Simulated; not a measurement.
# AlN: what the fields show

The calculation's input:

```
crystal:
  lattice:
    - [3.1298889828, 0.0, -0.4694833474]
    - [-1.5649444914, 2.7105633702, 0.2347416737]
    - [-0.7525434444, 0.0, 4.9166171702]
  atoms:
    - { symbol: Al, position: [0.3333333333, 0.6666666667, 0.0017290859] }
    - { symbol: Al, position: [0.6666666667, 0.3333333333, 0.5017290859] }
    - { symbol: "N", position: [0.3333333333, 0.6666666667, 0.3832709141] }
    - { symbol: "N", position: [0.6666666667, 0.3333333333, 0.8832709141] }
basis:
  ecutwfc: 520.0
kpoints:
  mp_grid: { grid: [9, 9, 6] }
hamiltonian:
  xc: pbe
  pseudopotentials: { kind: paw, paw: { folder: soft_1 } }
scf:
  occupations: { method: gaussian, width: 0.05 }
output:
  forces: true
  stress: true
  eigenvalues: true
  write_density: true
  write_potential: true
  elf: true
  volumetric_format: npy
relax:
  adjacent_minimum: "off"
  f_tol: 0.01
  max_steps: 30
```

Launched as:

```sh
dft run input.yaml --threads 1 --pin off --max-ram 2048MiB --backend cpu --events-out ev --progress --plain --runs-dir out
```

Below, planes, directions and counts refer to the conventional cell (a = 3.16 Å, b = 5.42 Å, c = 4.97 Å, α = 90.00°, β = 107.23°, γ = 90.00°).

The fields are those of the relaxed geometry.

Space group Cc; changed on purpose from its base cell (engineering shear strain xz -0.3000, normal strain along z -0.0200); computed pressure about 6 GPa in this cell; PAW files of the earlier set (soft_1).

The calculation used DFT PBE, scalar-relativistic, plane waves, PAW.

The density is the valence pseudo-density of a PAW calculation; it isn't the true density close to the nuclei.

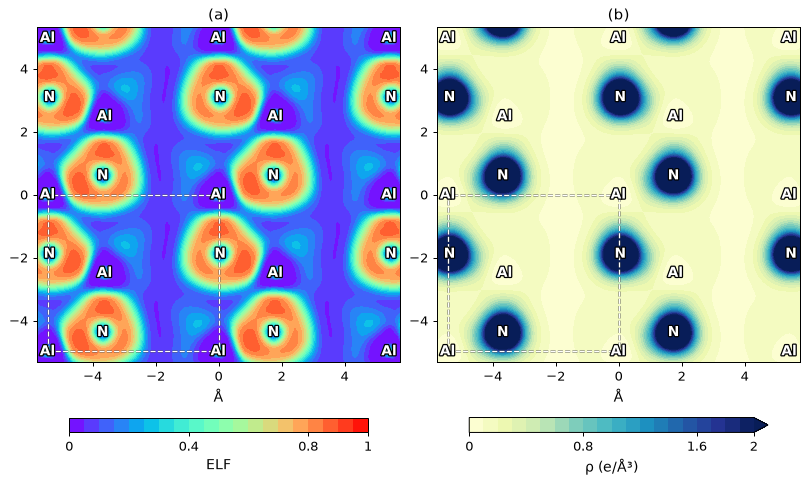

Figure 1. (a) ELF; (b) valence pseudo-density on the (100) plane of the conventional cell.

Q: What does the map show?

A: The section cuts through Al and N sites. Al–N (1.85 Å): the density is about 0.73 e/Å³ at the midpoint; the ELF peaks at about 0.90 between the atoms, as expected for a polar covalent bond. Between the atoms the lowest density in this plane is 0.06 e/Å³.

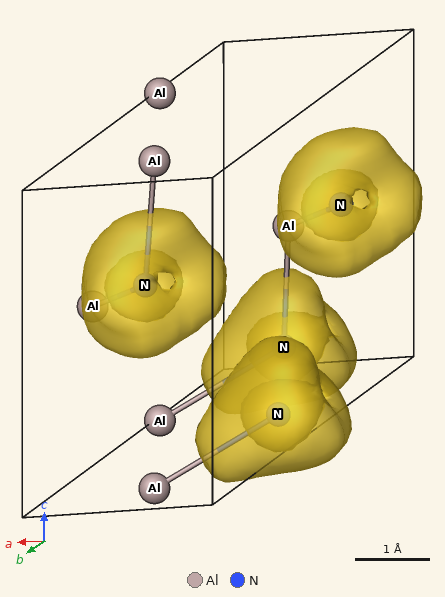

Figure 2. Isosurface of the electron localisation function at 0.75 (yellow), seen at an oblique angle. Only the valence region is drawn (cores and ρ < 0.01 e/Å³ removed). Sticks mark near contacts.

Q: Identify the bonds, lone pairs and shells in this picture.

A: At this value the surface marks out four regions on N in which the atom's valence shell and bonds are merged, counted in one cell of 8 atoms. Any copies at cell faces, edges or corners count once. Profiles from the grid: Al–N (2.01 Å): the ELF peaks at about 0.90 between the atoms, as expected for a shared but strongly polarised pair.

Q: Metal or insulator at this level of theory?

A: It is gapped, with a Kohn–Sham gap of 2.4 eV on the k-point mesh, an upper bound to the gap of this method.

Time and hardware: the PBE relaxation behind this (4 atoms in its input) took 91 s on one thread of Arm Neoverse N1, with a peak memory of 0.4 GiB. The host was shared, so the time is rough. The program was a development build.
